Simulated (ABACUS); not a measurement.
## Energy of BN along an even scaling of the cell

System: BN (2 atoms in the cell).
Method: Kohn-Sham DFT of a periodic cell, PBE, PseudoDojo NC SR 0.4.1 PBE standard, no spin polarisation (ABACUS 3.10.1).

The 7 runs differ only in the geometry, by an even scaling of the cell at fixed fractional positions. The structure derives from a Materials Project entry.

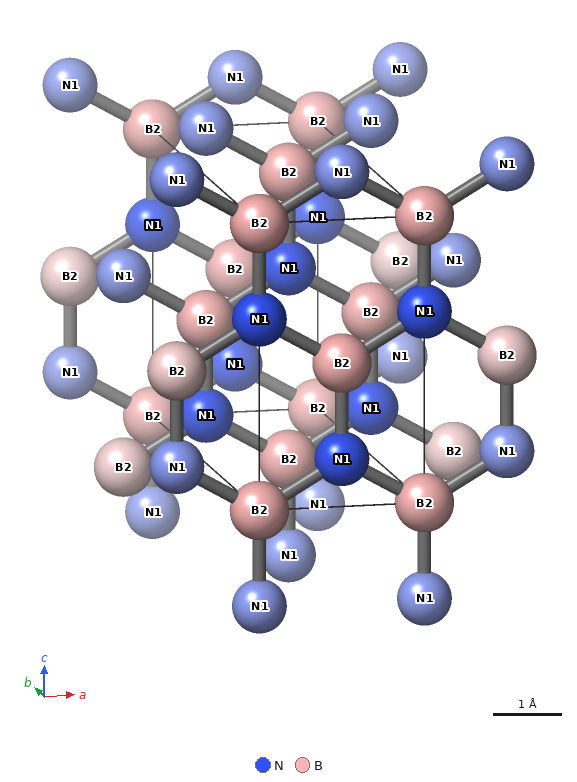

Figure 1. The structure of run 4 (ball-and-stick view of the cell 4 times as large as that of the calculation, set on its symmetry axes, seen slightly off an axis; neighbours outside the cell are drawn fainter; atoms are numbered from 1 in the order of the input).

## Input of run 4
```
INPUT_PARAMETERS
suffix              BN
calculation         scf
basis_type          pw
pseudo_dir          ./
symmetry            1
dft_functional      pbe
ecutwfc             84
pseudo_rcut         10
nspin               1
nbands              8
ks_solver           dav
smearing_method     fd
smearing_sigma      0.00367493
scf_thr             1e-08
scf_nmax            100
mixing_type         broyden
mixing_beta         0.7
cal_force           1
cal_stress          1
kpar                4
```

## File STRU of run 4
```
ATOMIC_SPECIES
N 14.0070 N.upf
B 10.8100 B.upf

LATTICE_CONSTANT
1.8897261246

LATTICE_VECTORS
0.0000000000 3.4953158300 2.1660912400
1.2516321000 0.0000000000 2.1660912400
1.2516321000 3.4953158300 0.0000000000

ATOMIC_POSITIONS
Direct

N
0.0
1
0.6666513400 0.6666513400 0.3333486600 1 1 1

B
0.0
1
0.0000486500 0.0000486500 0.9999513500 1 1 1
```

## File KPT of run 4
```
K_POINTS
0
Gamma
13 13 13 0 0 0
```

Command:
```bash
OMP_NUM_THREADS=1 mpirun -np 4 abacus > log
```

Run 5 differs from it as follows:
```diff
-0.0000000000 3.4953158300 2.1660912400
-1.2516321000 0.0000000000 2.1660912400
-1.2516321000 3.4953158300 0.0000000000
+0.0000000000 3.5184642916 2.1804366332
+1.2599212959 0.0000000000 2.1804366332
+1.2599212959 3.5184642916 0.0000000000
```

## Results, with one run withheld

```csv
run,volume per atom (Å³),"free energy per atom, from the lowest run given (meV)",pressure (GPa),gap on the mesh (eV)
1,8.908,37.73,19.09,3.97
2,9.097,18.68,13.20,3.96
3,9.287,6.30,7.82,3.94
4,9.476,0.00,2.91,3.93
5,9.666,?,?,?
6,9.855,3.58,−5.67,3.90
7,10.045,12.54,−9.42,3.88
```

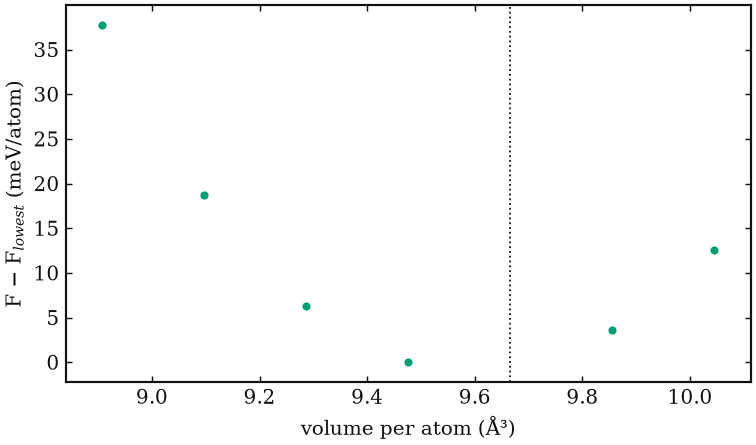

Figure 2. Free energy per atom of the runs given; the dotted line marks run 5.

Estimate the energy of run 5 from the others.

A cubic polynomial in V^(−2/3) (the Birch–Murnaghan form), fitted to the 6 runs given, misses them by at most 0.02 meV per atom. With x = V^(−2/3) − 0.22403 Å⁻², it reads F = 0.99051 + 1591.6 x + 3.0608e+05 x² − 2.0557e+05 x³ (meV per atom). At run 5 it gives −0.73 meV per atom, and the run itself gives −0.75. The slope of the fit gives a pressure −dF/dV of −1.59 GPa there, and the run prints −1.58 GPa. The fit has its minimum at 9.597 Å³ per atom, where V d²F/dV² gives 224 GPa. Cell shape and fractional positions are held, so this is the stiffness under even scaling; the relaxed bulk modulus wasn't computed and can be far lower in a crystal of layers, chains or molecules like this one. The gap on the mesh goes, without turning, from 3.97 eV in run 1 to 3.88 eV in run 7; run 5 has 3.91 eV. These are gaps of this functional on this mesh, which can miss the band edges; they aren't the measured gap.

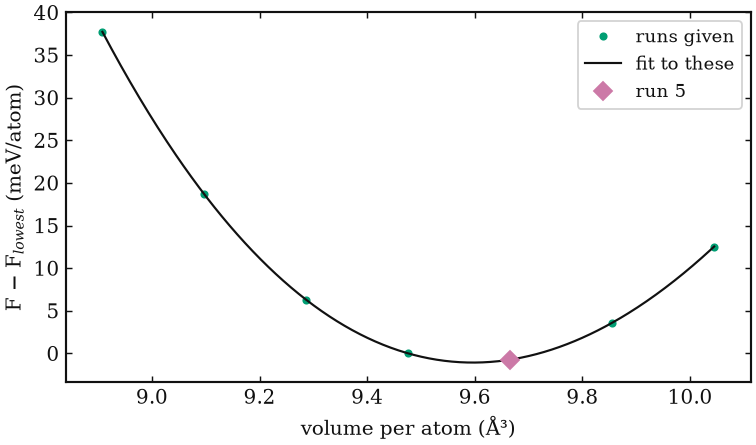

Figure 3. The fit and the withheld run.

## Some lines of the output (run 5)
```
[...]
                             Volume (A^3) = 19.3317
 E_Fermi        0.2018268473         2.7459951326
 E_Fermi        0.4466939101         6.0775824398
 E_Fermi        0.4984929001         6.7823438538
 E_Fermi        0.5189814646         7.0611050754
 E_Fermi        0.4789870069         6.5169525618
 E_Fermi        0.4796309408         6.5257137326
 E_Fermi        0.4795576147         6.5247160796
 E_KS(sigma->0) -26.8160057480       -364.8504757736
 E_Fermi        0.4795949017         6.5252233945
 final etot is -364.85047577 eV
 EFERMI = 6.5252233945 eV
 TOTAL-PRESSURE: -15.751725 KBAR
 !FINAL_ETOT_IS -364.8504757736346278 eV
```

Time and hardware: 7 timed runs behind this (PBE equation of state; inputs of 2 atoms) took 24 to 30 s of wall time each (median 25 s), on 4 MPI ranks of Intel Xeon Platinum 8488C (Sapphire Rapids). The hosts were shared, so the times are rough.
